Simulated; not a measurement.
# Calculations on TiAl3

### Relaxation

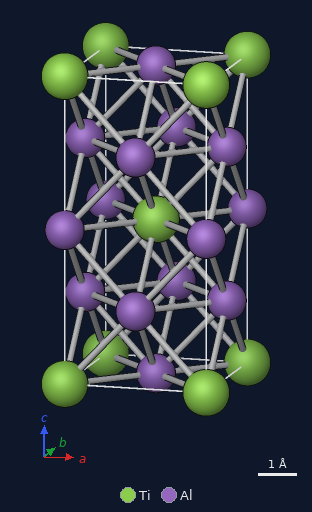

Crystalline TiAl3 (set up in I4/mmm), before the relaxation. A ball-and-stick model of the cell of the calculation, seen slightly off an axis.

Case: biaxial strain in the a-b plane of +3.0 %; c and atoms relaxed.

Level of theory: DFT PBEsol, scalar-relativistic, plane waves, PAW.

Input file:
```yaml
crystal:
  lattice:
    - [3.9300145913, 0.0, 0.0]
    - [0.0, 3.9300145913, 0.0]
    - [0.0, 0.0, 8.4000217287]
  atoms:
    - { symbol: Ti, position: [0.0, 0.0, 0.0] }
    - { symbol: Ti, position: [0.5, 0.5, 0.5] }
    - { symbol: Al, position: [0.5, 0.5, 0.0] }
    - { symbol: Al, position: [0.0, 0.5, 0.25] }
    - { symbol: Al, position: [0.5, 0.0, 0.25] }
    - { symbol: Al, position: [0.0, 0.0, 0.5] }
    - { symbol: Al, position: [0.5, 0.0, 0.75] }
    - { symbol: Al, position: [0.0, 0.5, 0.75] }
basis:
  ecutwfc: 420
kpoints:
  mp_grid: { grid: [10, 10, 4] }
hamiltonian:
  xc: pbesol
scf:
  occupations: { method: gaussian, width: 0.1 }
output:
  forces: true
  stress: true
  eigenvalues: true
relax:
  adjacent_minimum: "off"
  f_tol: 0.008
  max_steps: 40
  cell: { stress_tol: 0.015, fix: [a, b, gamma] }
```

Launched with:
```bash
dft run input.yaml --threads 1 --pin off --max-ram 2560MiB --backend cpu --events-out ev --progress --plain --runs-dir out
```

> Where does the relaxation end?

The atoms keep their places relative to the cell (all moves are under 0.005 Å). Cell: a = b unchanged at 3.930 Å, c 8.400 → 8.442 Å (+0.5 %). Volume +0.5 %. Some distances before and after: Ti1–Al4 2.876 → 2.884 Å, Al3–Al4 2.876 → 2.884 Å. The space group stays I4/mmm (No. 139). After 2 accepted moves (3 points after the start) the energy has fallen by 2.0 meV per cell of the calculation. All forces vanish by symmetry, so only the cell relaxes. Pressure: −4.18 GPa at the start and −4.67 GPa at the end. The SCF was repeated once at an unchanged geometry on a basis and grid sized afresh for the cell, which shifted the energy by 0.2 meV per cell of the calculation at most. Cost: 110 s on 1 thread of Arm Neoverse N1, with other jobs on the host, peak memory 0.49 GiB.

### Relaxation

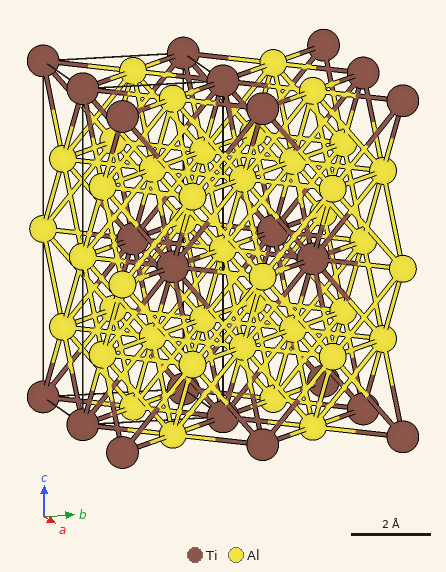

Starting structure of a crystal of TiAl$_{3}$ (set up in I4/mmm). Style: ball-and-stick. Shown: the cell of the calculation, repeated 2 × 2 × 1 with one cell outlined, slightly off an axis.

Case: biaxial strain in the a-b plane of -3.0 %; c and atoms relaxed.

Theory: DFT PBEsol, scalar-relativistic, plane waves, PAW.

Input file:
```yaml
crystal:
  lattice:
    - [3.7010817025, 0.0, 0.0]
    - [0.0, 3.7010817025, 0.0]
    - [0.0, 0.0, 8.7079654988]
  atoms:
    - { symbol: Ti, position: [0.0, 0.0, 0.0] }
    - { symbol: Ti, position: [0.5, 0.5, 0.5] }
    - { symbol: Al, position: [0.5, 0.5, 0.0] }
    - { symbol: Al, position: [0.0, 0.5, 0.25] }
    - { symbol: Al, position: [0.5, 0.0, 0.25] }
    - { symbol: Al, position: [0.0, 0.0, 0.5] }
    - { symbol: Al, position: [0.5, 0.0, 0.75] }
    - { symbol: Al, position: [0.0, 0.5, 0.75] }
basis:
  ecutwfc: 420
kpoints:
  mp_grid: { grid: [10, 10, 4] }
hamiltonian:
  xc: pbesol
scf:
  occupations: { method: gaussian, width: 0.1 }
output:
  forces: true
  stress: true
  eigenvalues: true
relax:
  adjacent_minimum: "off"
  f_tol: 0.008
  max_steps: 40
  cell: { stress_tol: 0.015, fix: [a, b, gamma] }
```

Launched with:
```bash
dft run input.yaml --threads 1 --pin off --max-ram 2560MiB --backend cpu --events-out ev --progress --plain --runs-dir out
```

Question: What does the optimiser find from here?

Answer: Over 3 accepted moves (4 points after the start) the energy falls by 0.5 meV per atom. All forces vanish by symmetry, so only the cell relaxes. Pressure: 5.64 GPa at the start and 6.39 GPa at the end. At 1 point the geometry stayed and the basis and grid were re-selected for the new cell (energy shift of less than 0.05 meV per atom at most each time). The atoms keep their places relative to the cell (all moves are under 0.005 Å). The volume changes by −0.6 %, with a = b unchanged at 3.701 Å, c 8.708 → 8.654 Å (−0.6 %). Some distances before and after: Ti1–Al4 2.857 → 2.847 Å, Al3–Al4 2.857 → 2.847 Å. The space group stays I4/mmm (No. 139). Cost: 120 s on 1 thread of Arm Neoverse N1, with other jobs on the host, peak memory 0.47 GiB.

Step by step:

| step | E − E(0), meV/atom | pressure, GPa | volume, Å³/atom | note |
| --- | --- | --- | --- | --- |
| 0 | 0.00 | 5.64 | 14.910 |  |
| 1 | -0.27 | 6.95 | 14.752 |  |
| 2 | -0.49 | 6.38 | 14.819 |  |
| 3 | -0.49 | 6.39 | 14.818 |  |
| 4 | -0.46 | 6.39 | 14.818 | same geometry, new basis |

### Series

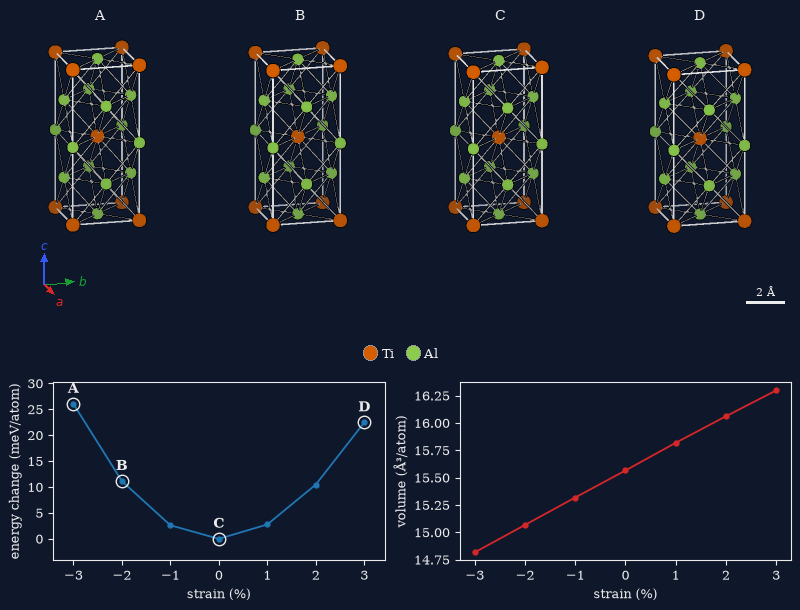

Members of a series of calculations on a crystal of TiAl₃ (set up in I4/mmm), marked on the first curve. The picture is a ball-and-stick view of the cell of the calculation, seen slightly off an axis.

Computed with DFT PBEsol, scalar-relativistic, plane waves, PAW. Set-up: plane-wave cutoff 420 eV; k-point mesh 10 × 10 × 4; occupations gaussian; smearing width 0.1 eV; no spin polarisation.

Describe the series.

Biaxial strain in the a–b plane, c and atoms relaxed. A (strain −3.0 %): energy change 26.1 meV/atom, volume 14.82 Å³ per atom. B (strain −2.0 %): energy change 11.2 meV/atom, volume 15.07 Å³ per atom. C (strain 0.0 %): energy change 0.0 meV/atom, volume 15.57 Å³ per atom. D (strain 3.0 %): energy change 22.5 meV/atom, volume 16.30 Å³ per atom. The rest compares A with D. The volume changes by +10.0 %, with a = b 3.701 → 3.930 Å (+6.2 %), c 8.654 → 8.442 Å (−2.4 %). Some distances before and after: Al–Ti 2.617 → 2.779 Å, Al–Al 2.617 → 2.779 Å, Al–Ti 2.847 → 2.884 Å.
